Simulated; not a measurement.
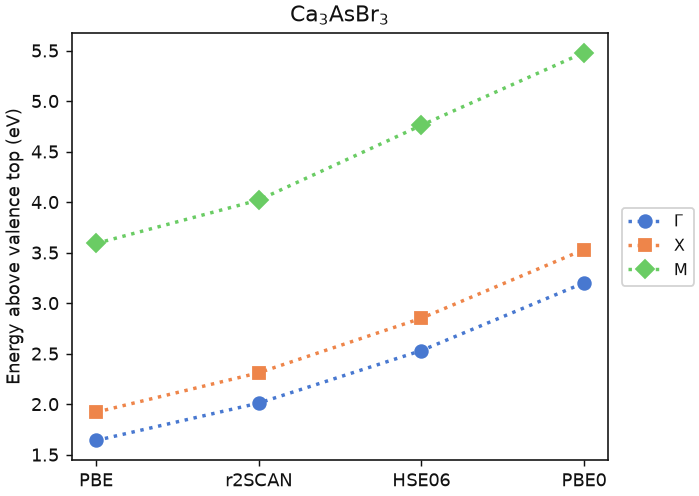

Lowest conduction level at each named k point, counted from the valence-band top at Γ, by several methods on one cell of Ca3AsBr3, space group Pm-3m (No. 221), 7 atoms in the cell, relaxed with r2SCAN; cubic a = 5.922 Å. All runs are without spin-orbit coupling and carry no moments.

Q: Does PBE0 shift these levels rigidly from PBE?

A: The shifts are +1.56 eV at Γ, +1.61 eV at X and +1.89 eV at M, and at points that aren't plotted +1.44 eV (R): over the named points that both runs hold, a spread of 0.45 eV on a mean of 1.62 eV, so one shift describes them only roughly.

Q: How do the methods rank at Γ?

A: From low to high: PBE 1.64, r2SCAN 2.01, HSE06 2.53, PBE0 3.20 eV.

Q: Do the methods agree on which of these conduction levels is lowest?

A: Yes: all put it at Γ.

| method | program | Γ (eV) | X (eV) | M (eV) |
| --- | --- | --- | --- | --- |
| PBE | unnamed code | 1.64 | 1.92 | 3.59 |
| r2SCAN | unnamed code | 2.01 | 2.31 | 4.02 |
| HSE06 | unnamed code | 2.53 | 2.85 | 4.76 |
| PBE0 | unnamed code | 3.20 | 3.53 | 5.48 |

Settings. PBE: built-in PAW set, 4×4×4 k mesh, 420 eV cutoff, Fermi-Dirac smearing of 0.02 eV. r2SCAN: built-in PAW set, 4×4×4 k mesh, 500 eV cutoff, fixed occupations. HSE06: built-in PAW set, 4×4×4 k mesh, 420 eV cutoff, fixed occupations. PBE0: built-in PAW set, 4×4×4 k mesh, 420 eV cutoff, fixed occupations.

Spin-orbit coupling is left out, which matters for Br and As. The cell comes from a database of computed structures, and whether it is the stable form of this composition wasn't checked. r2SCAN, HSE06 and PBE0: the PAW data sets were made with another functional. LDA, GGA and most meta-GGA functionals understate gaps.

Wall time of the runs with 7 atoms in the input: PBE band structure, 2.5 s; r2SCAN single point, 2.6 s; HSE06 single point, 53 s; PBE0 single point, 55 s. They ran on 4 threads of Intel Xeon 6975P-C (Granite Rapids). Launch command: `dft run input.yaml --threads 4 --pin off --max-ram 5529MiB --backend cpu --events-out ev --progress --plain --runs-dir out`. Each time covers all that its run computed. The hosts were shared, so the times are rough. The program was a development build.
